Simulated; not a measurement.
**SnO$_{2}$: 6 runs along one coordinate**

System: SnO$_{2}$ (Amm2, 6 atoms in the cell).
Method: DFT r2SCAN, scalar-relativistic, plane waves, PAW, no spin polarisation.

The 6 runs differ only in the geometry, by a shift of atoms along one path in a fixed cell. The shift s is measured from run 4: O3 moves along the Cartesian direction (−0.71, −0.71, 0.00). The structure derives from an entry of the Crystallography Open Database.

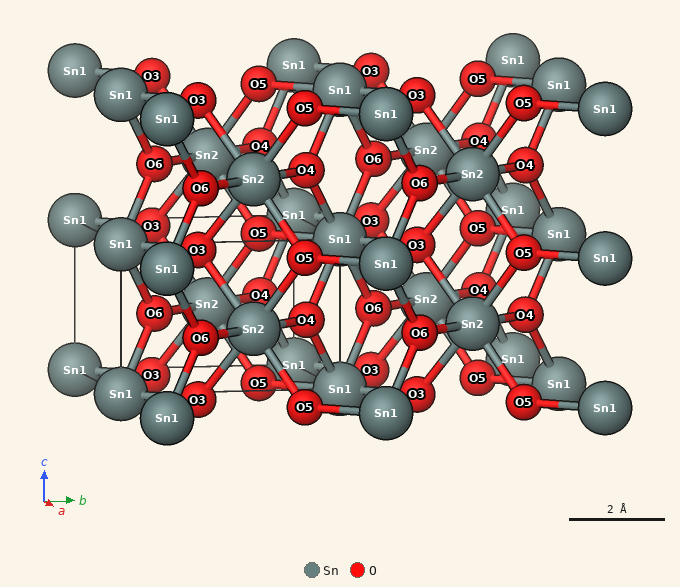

Figure 1. The structure of run 4 (ball-and-stick view of the cell of the calculation, repeated 2 × 2 × 2, seen slightly off an axis; atoms are numbered from 1 in the order of the input). An atom can appear more than once, as a periodic image.

### Input of run 4
```yaml
crystal:
  lattice:
    - [4.7602164794, 0.0, 0.0]
    - [0.0, 4.7602164794, 0.0]
    - [0.0, 0.0, 3.2005650981]
  atoms:
    - { symbol: Sn, position: [0.0, 0.0, 0.0] }
    - { symbol: Sn, position: [0.5, 0.5, 0.5] }
    - { symbol: O, position: [0.2910389894, 0.2910389894, 0.0] }
    - { symbol: O, position: [0.1941065017, 0.8058934983, 0.5] }
    - { symbol: O, position: [0.6941065017, 0.6941065017, 0.0] }
    - { symbol: O, position: [0.8058934983, 0.1941065017, 0.5] }
basis:
  ecutwfc: 500
kpoints:
  mp_grid: { grid: [6, 6, 8] }
hamiltonian:
  xc: r2scan
scf:
  occupations: { method: gaussian, width: 0.05 }
output:
  forces: true
  stress: true
  eigenvalues: true
```

Command:
```bash
dft run input.yaml --threads 1 --pin off --max-ram 2560MiB --backend cpu --events-out ev --progress --plain --runs-dir out
```

Run 5 differs from it as follows:
```diff
-    - { symbol: O, position: [0.2910389894, 0.2910389894, 0.0] }
+    - { symbol: O, position: [0.2836117349, 0.2836117349, 0.0] }
```

### Results, with one run withheld

| run | shift s of O3 (Å) | free energy per atom, from the lowest run given (meV) | pressure (GPa) | gap on the mesh (eV) | force along the path (eV/Å) |
| --- | --- | --- | --- | --- | --- |
| 1 | −0.4000 | 159.99 | 8.51 | 1.83 | 6.550 |
| 2 | −0.2000 | 13.85 | 1.52 | 1.83 | 2.238 |
| 3 | −0.0500 | 0.00 | −0.20 | 1.72 | −1.228 |
| 4 | 0.0000 | 15.74 | 0.05 | 1.67 | −2.575 |
| 5 | 0.0500 | ? | ? | ? | ? |
| 6 | 0.1000 | 84.70 | 2.06 | 1.56 | −5.861 |

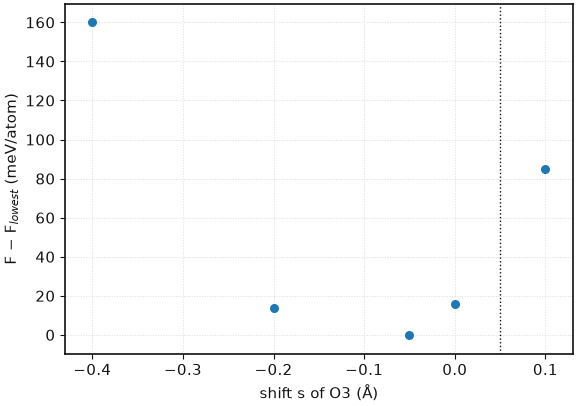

Figure 2. Free energy per atom of the runs given; the dotted line marks run 5.

What should run 5 give?

A cubic polynomial in the coordinate, fitted to the 5 runs given, misses them by at most 0.39 meV per atom. With x = s + 0.1100, it reads F = −5.6873 − 38.494 x + 2065.8 x² + 788.45 x³ (meV per atom). At run 5 it gives 44.27 meV per atom, and the run itself gives 43.40. The slope of the fit gives a force −dF/ds of −4.099 eV/Å along the path (summed over the atoms that move), and the printed forces give −4.097 eV/Å. The fit has its minimum at s = −0.1007 Å. The gap on the mesh lies between 1.56 eV (run 6) and 1.83 eV (run 2); run 5 has 1.62 eV. These are gaps of this functional on this mesh, which can miss the band edges; they aren't the measured gap.

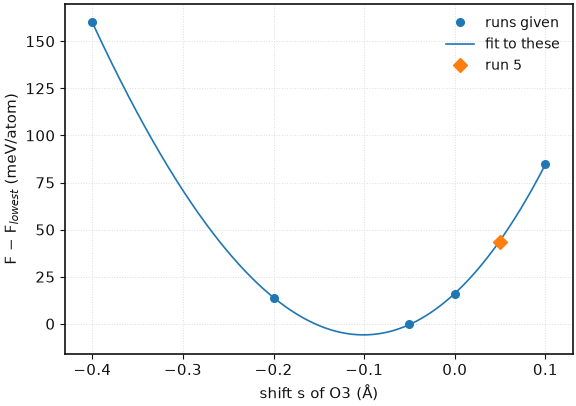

Figure 3. The fit and the withheld run.

### Output, shortened to warnings, some set-up lines, iterations and results (run 5)
```
Basis set: ecut = 500 eV, 1867 PW (Γ), exchange–correlation on 144×144×96 points (64 copies of the dense FFT grid, shifted against one another)
Symmetry: 4 space group operations
k-points: 65 of 288 (time reversal used)
Initial density: superposition of atomic densities (neutral atoms: chi_scale 0, normalization atom), corrected by the library's trained network
[...]
SCF iter   1: F=—  HF=-14352.035866 eV  |F-HF|=—  |Δ(HF+E_count)|=         —  Δρ=1.02e-2  dr2=5.58e-2  dr2_τ=2.71e-1  ethr=1.77e-3  ⟨swp⟩=6.0  Hψ=9096  notcnv=0  defer=9
SCF iter   2: F=—  HF=-14352.138086 eV  |F-HF|=—  |Δ(HF+E_count)|=   1.02e-1  Δρ=6.09e-3  dr2=1.49e-2  dr2_τ=9.90e-4  ethr=1.07e-4  ⟨swp⟩=2.0  Hψ=3918  notcnv=0  defer=113
SCF iter   3: F=—  HF=-14352.137120 eV  |F-HF|=—  |Δ(HF+E_count)|=   9.66e-4  Δρ=8.67e-4  dr2=5.11e-4  dr2_τ=1.07e-4  ethr=2.86e-5  ⟨swp⟩=1.0  Hψ=1967  notcnv=0  defer=48
SCF iter   4: F=—  HF=-14352.137197 eV  |F-HF|=—  |Δ(HF+E_count)|=   7.76e-5  Δρ=3.41e-4  dr2=6.21e-5  dr2_τ=8.36e-6  ethr=9.83e-7  ⟨swp⟩=2.2  Hψ=2973  notcnv=0  defer=48
SCF iter   5: F=—  HF=-14352.137200 eV  |F-HF|=—  |Δ(HF+E_count)|=   2.42e-6  Δρ=1.25e-4  dr2=1.04e-5  dr2_τ=1.37e-6  ethr=1.19e-7  ⟨swp⟩=2.0  Hψ=2850  notcnv=0  defer=48
SCF iter   6: F=—  HF=-14352.137200 eV  |F-HF|=—  |Δ(HF+E_count)|=   1.51e-7  Δρ=4.85e-5  dr2=1.90e-6  dr2_τ=1.07e-7  ethr=2.00e-8  ⟨swp⟩=2.0  Hψ=2656  notcnv=0  defer=48
SCF iter   7: F=-14352.137200 eV  HF=-14352.137200 eV  |F-HF|=1.85e-8  |Δ(HF+E_count)|=   3.76e-7  Δρ=1.10e-5  dr2=8.49e-8  dr2_τ=9.80e-9  ethr=1.92e-10  ⟨swp⟩=7.9  Hψ=10108  …
SCF 1 converged in 7 iterations: F = -14352.137200 eV  dr2 = 8.49e-8
SCF converged after 7 iterations
Free energy (F): -14352.137200 eV
Harris-Foulkes:  -14352.137200 eV  (|F-HF|=1.85e-8)
Internal energy: -14352.137200 eV  (E = F + TS)
E sigma→0 (E₀):  -14352.137200 eV
Fermi energy:    9.714039 eV
--- Per-component energies (eV) ---
  E_band       = -165.570187
  E_kinetic    = 1085.789191
  E_local      = -2881.883614  (includes V_loc(G=0)·N_el)
  E_nonlocal   = 131.661641
  E_hartree    = 1499.795756
  E_xc         = -1035.797492
  E_vxc        = -622.650793  (∫ρ·V_xc dr)
  E_paw        = -8986.250682  (= ΣΔE_a)
  E_vpaw       = -917.391215  (= ΣTr[D̂ρ^β])
  E_aug_tail   = 0.003999  (compensation charges beyond the density's cutoff)
  E_vtau       = 39.303799  (kinetic-family band-sum trace: ∫τ·v_τ [+ j·A + Jᵃ·Aᵃ] dr)
  E_ewald      = -4166.798874
  E_core_change = 1.342876  (= ΣΔE_core)
  E_smearing   = -0.000000  (= −TS)
  E_closure    = 0.000000  (closes the sum)
  Σ components = -14352.137200   (vs F -14352.137200, Δ=0.00e0)
--- Forces (eV/Å), atoms counted from 1 ---
  atom   1  Sn    -1.28204426    -1.28204426     0.00000000
  atom   2  Sn    -0.71519084    -0.71519084     0.00000000
  atom   3  O      2.89726013     2.89726013    -0.00000000
  atom   4  O      0.11419913    -0.55625651    -0.00000000
  atom   5  O     -0.45792445    -0.45792445     0.00000000
  atom   6  O     -0.55625651     0.11419913     0.00000000
  max |Σ_I F_I| component: 4.32e-5 eV/Å
--- Stress (GPa, compression-positive) ---
        1.387583       2.974877       0.000000
        2.974877       1.387583      -0.000000
        0.000000      -0.000000      -0.414941
  P = ⅓ Tr σ = 0.7867 GPa (7.867 kbar)
```

Time and hardware: 5 timed runs behind this (r2SCAN single point; inputs of 6 atoms) took 12 to 13 s of wall time each (median 12 s), on one thread of Intel Xeon 6975P-C (Granite Rapids). The hosts were shared, so the times are rough. The program was a development build.
